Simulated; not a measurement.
System: interstitial (added B) in AlN.

Structure:
```xyz
2
Lattice="0.0000 2.2016 2.2016 2.2016 0.0000 2.2016 2.2016 2.2016 0.0000" Properties=species:S:1:pos:R:3 pbc="T T T"
Al    0.0000    0.0000    0.0000
N     3.3024    3.3024    3.3024
```

One of the inputs:
```
crystal:
  lattice:
    - [0.0, 4.4031742015, -4.4031742015]
    - [4.4031742015, 4.4031742015, 0.0]
    - [4.4031742015, 0.0, -4.4031742015]
  atoms:
    - { symbol: Al, position: [-0.0038741448, 0.0012913816, 0.5012913816] }
    - { symbol: Al, position: [0.0061671403, 0.5061671403, 0.481498579], spin: 0.091 }
    - { symbol: Al, position: [0.5012913816, 0.0012913816, 0.5012913816] }
    - { symbol: Al, position: [0.5012913816, 0.4961258552, 0.5012913816] }
    - { symbol: Al, position: [0.0061671403, -0.018501421, 1.0061671403], spin: 0.091 }
    - { symbol: Al, position: [0.0061671403, 0.5061671403, 1.0061671403], spin: 0.091 }
    - { symbol: Al, position: [0.5012913816, 0.0012913816, 0.9961258552] }
    - { symbol: Al, position: [0.481498579, 0.5061671403, 1.0061671403], spin: 0.091 }
    - { symbol: "N", position: [0.1281673474, 0.1218326526, 0.1281673474], spin: 0.091 }
    - { symbol: "N", position: [0.125, 0.625, 0.125] }
    - { symbol: "N", position: [0.6218326526, 0.1218326526, 0.1281673474], spin: 0.091 }
    - { symbol: "N", position: [0.6218326526, 0.6281673474, 0.1281673474], spin: 0.091 }
    - { symbol: "N", position: [0.1281673474, 0.1218326526, 0.6218326526], spin: 0.091 }
    - { symbol: "N", position: [0.1281673474, 0.6281673474, 0.6218326526], spin: 0.091 }
    - { symbol: "N", position: [0.625, 0.125, 0.625] }
    - { symbol: "N", position: [0.6218326526, 0.6281673474, 0.6218326526], spin: 0.091 }
    - { symbol: B, position: [0.875, 0.375, 0.875], spin: 0.091 }
  host:
    lattice:
      - [0.0, 2.2015871008, 2.2015871008]
      - [2.2015871008, 0.0, 2.2015871008]
      - [2.2015871008, 2.2015871008, 0.0]
    atoms:
      - { symbol: Al, position: [0.0, 0.0, 0.0] }
      - { symbol: "N", position: [0.75, 0.75, 0.75] }
total_charge: 2
basis:
  ecutwfc: 420
  xc_grid: 2
kpoints:
  mp_grid: { grid: [2, 2, 2], shift: [0.0, 0.0, 0.0] }
hamiltonian:
  xc: pbe
scf:
  occupations: { method: gaussian, width: 0.01 }
output:
  forces: true
  stress: false
  eigenvalues: true
  populations: true
  charged_corrections:
    defect_position: [0.875, 0.375, 0.875]
    epsilon: [[8.6591, 0.0, 0.0], [0.0, 8.6591, 0.0], [0.0, 0.0, 8.6591]]
  write_density: true
  write_potential: true
  elf: true
  volumetric_format: npy
magnetization:
  spin_polarized: true
relax:
  adjacent_minimum: "off"
  f_tol: 0.025
  max_steps: 45
```

Launched with:
```bash
dft run input.yaml --threads 4 --pin off --max-ram 8192MiB --backend cpu --events-out ev --progress --plain --runs-dir out
```

Calculation: charge states of a point defect in a periodic supercell, each relaxed, energies over the elements' standard states with the Fermi level at the host's valence band top, point-charge and potential alignment terms added, no band filling term, levels over that top; plane waves with PAW datasets; energies extrapolated to zero smearing. Level: PBE, allowed.

- host atoms in supercell: 16
- wave cutoff: 420 eV
- k mesh: 2×2×2
- occupations: Gaussian
- smearing width: 0.01 eV
- k shift: (0, 0, 0) (mesh steps)
- start displacement: 0 Å
- defect kind: interstitial
- added element: B
- defect place: (0.25, 0.25, 0.25) (fraction of the host cell vector)
- host gap: 3.312 eV
- static dielectric xx yy zz: (8.66, 8.66, 8.66)

Predict the formation energy of each charge state against the Fermi level.

The stable charge changes at 1.36 eV (+2/+1) and 2.43 eV (+1/0) above the valence band top. Of the charges run, the lowest is +2 at the valence band top, +1 at mid-gap and 0 at the conduction band bottom, 3.31 eV higher. With the Fermi level at mid-gap the formation energy is 8.8 eV against the elements' standard states.

| charge | formation energy with the Fermi level at the valence band top (eV) |
| --- | --- |
| +2 | 5.80 |
| +1 | 7.16 |
| 0 | 9.59 |

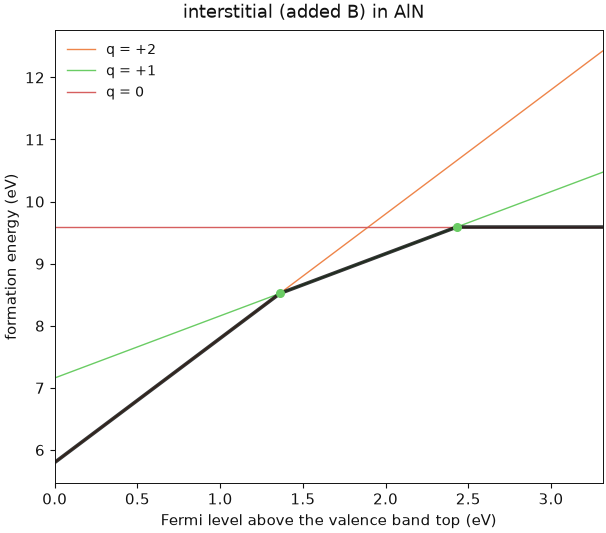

The thick line follows the lowest charge state; the axis spans the host's computed gap.

Keep in mind: a crossing between the sampled k points may be missed; bands overlap; charged cell in a neutralising background; coarse k mesh; fractional moment from partly filled bands; narrow smearing for a metal; potential alignment in doubt; small supercell; starting moments lost; symmetry that the supercell leaves at the site kept.

Wall time of the runs: PBE single point (16 atoms), 0.45 s; PBE relaxation (3 runs, 17 atoms), 2.2 to 5.3 s each. They ran on 4 threads of Arm Neoverse V2. Each time covers all that its run computed. The machines were shared with other jobs. The program was a development build.
